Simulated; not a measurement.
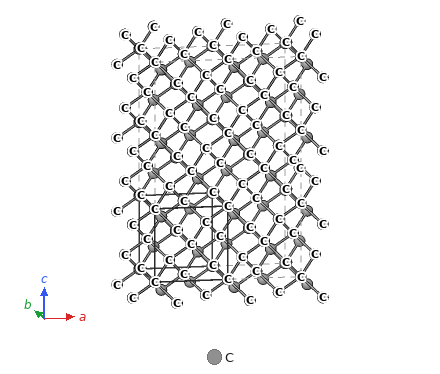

The compound is C (space group Fd-3m, No. 227), taken as a calculation's input that goes back to an entry of the Crystallography Open Database (an earlier step may have relaxed or displaced it).

Bonds are taken as C–C below 1.7 Å; no other contact counts. The graph is simplified in the usual way: terminal and isolated atoms are pruned, two-connected atoms become edges.

What kind of net remains, and which atoms are its nodes?

A uninodal 4-connected, three-periodic net: C is a 4-connected node.

Does the net have a name?

It is the dia net, known from diamond, zinc blende and cristobalite.

Is the net interpenetrated?

It is a single net, without interpenetration.

How many nodes does the smallest cycle have?

Six.

Give the point symbol of each node (shortest cycle at each angle).

C: 6⁶.

The simplified net, drawn on the atoms' positions. Nodes are coloured by element. Edges to nodes outside the piece are drawn as stubs.

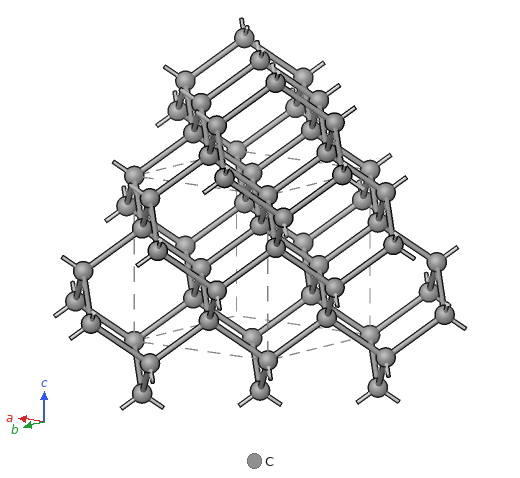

Run time: the PBEsol single point behind this (2 atoms in its input) needed 0.37 s on one thread (processor not recorded). The program was a development build.
